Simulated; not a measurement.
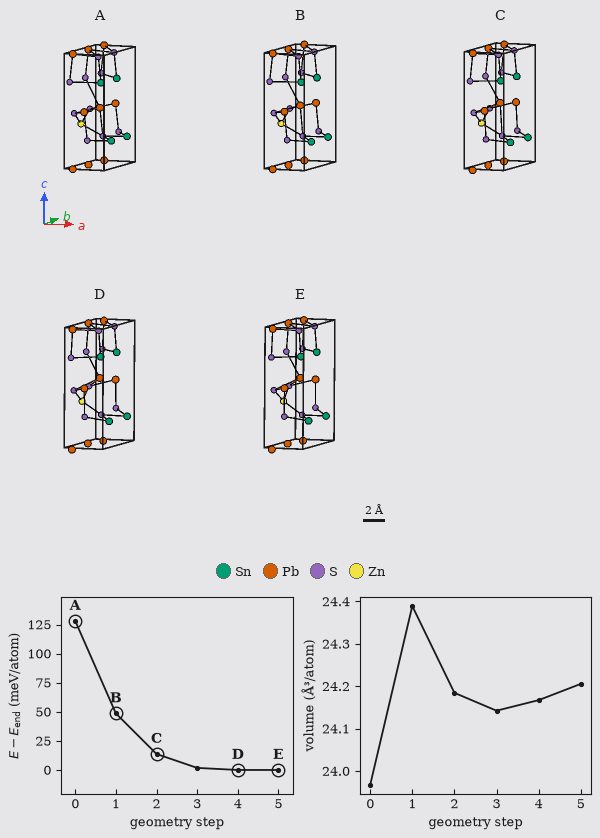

Frames of a relaxation of solid ZnSn4Pb4S8 (set up in Pm) (coarse preliminary run), marked on the history of the run. Style: ball-and-stick. Shown: the cell of the calculation, reduced to other axes (origin shifted), slightly off an axis. Lengths and directions refer to the drawn axes.

Case: 1 Zn put on empty site 1 of 2 host cells, relaxed.

The calculation used DFT PBE+D3(BJ), scalar-relativistic, plane waves, PAW. Settings: plane-wave cutoff 420 eV; k-point mesh 4 × 4 × 2; occupations gaussian; smearing width 0.1 eV; no spin polarisation; cell and atoms relaxed; force threshold 0.0325 eV/Å; at most 70 steps.

Question: Describe the path.

Answer: The run was cut off at its time limit before the relaxation converged, so the last structure is only a point on the way. The energy falls by 128 meV per atom in 5 geometry steps. The largest force component goes from 2.7 to 0.22 eV/Å. The pressure goes from 3.44 to 0.11 GPa. A Pb atom moves most relative to the cell: 0.60 Å along [1 0 2]. By element the largest moves are Pb 0.60 Å, Sn 0.37 Å, S 0.30 Å, Zn 0.27 Å. The drawn cell changes as follows: a 4.282 → 4.159 Å (−2.9 %), b 8.237 → 8.174 Å (−0.8 %), c 11.551 → 12.105 Å (+4.8 %), β 90.0° → 89.0°; the volume changes by +1.0 %. Near-neighbour distances that change, for instance: Pb–S 2.852 → 3.713 Å, Sn–Zn 2.442 → 2.850 Å, S–Sn 2.596 → 2.949 Å, Pb–S 3.331 → 2.979 Å. Near contacts open: Pb–S (2.85 → 3.71 Å). Among the angles between lasting bonds that change: Sn–S–Pb 102.8° → 119.6°, Sn–S–Sn 99.1° → 85.3°, S–Zn–S 100.4° → 112.4°. The space group stays Pm (No. 6). From step 0 to 1: a Pb atom moves most (0.20 Å), volume +1.8 %, energy −79.5 meV per atom. From step 1 to 2: a Pb atom moves most (0.20 Å), volume −0.8 %, energy −34.8 meV per atom. From step 2 to 4: a Pb atom moves most (0.19 Å), energy −13.7 meV per atom. From step 4 to 5: the Zn atom moves most (0.17 Å), volume +0.2 %, energy 0.0 meV per atom.

The PBE+D3(BJ) cell relaxation behind this (17 atoms in its input) was stopped at its time limit after 4.9 min of wall time on 2 threads of Intel Xeon Platinum 8488C (Sapphire Rapids), with a peak memory of 1.2 GiB. The command was `dft run input.yaml --threads 2 --pin off --max-ram 5120MiB --backend cpu --events-out ev --progress --plain --runs-dir out`. The machine was shared, so the time is rough. The program was a development build.
